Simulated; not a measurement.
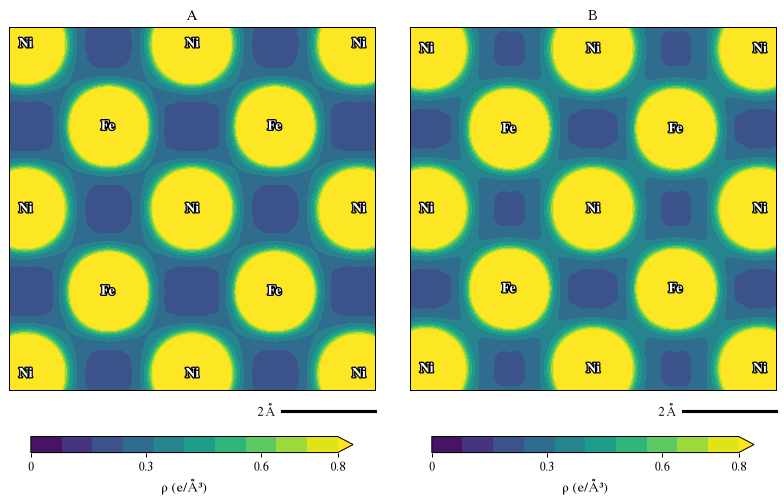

FeNi. The valence charge density (pseudo) of two cells that differ in size and shape, on the (110) plane of each (indices in the axes of the calculation cell), at one length scale and on one colour scale: A has 11.3 Å³ an atom and B 10.6.

Space group P4/mmm; spin-polarised.

All numbers below come from an electronic-structure code, Kohn-Sham DFT of a periodic cell, PBEsol, built-in PAW.

Core electrons are frozen (PAW), and the valence fields are smoothed inside the atomic spheres.

What does the compression do to the bonding and the properties?

Answer. From the larger cell to the smaller, the shortest Fe–Ni contact goes from 2.52 to 2.48 Å, and the density at its midpoint from 0.32 to 0.34 e/Å³; the pressure goes from −9 to 3.3 GPa; the largest moment (Fe) goes from 2.6 to 2.5 μB.

Of two timed runs behind this (PBEsol single point; inputs of 2 atoms), the shorter took 4.3 s of wall time and the longer 4.4 s, on 2 threads of Intel Xeon Platinum 8259CL (Skylake/Cascade Lake). The hosts were shared with other jobs. The program was a development build.
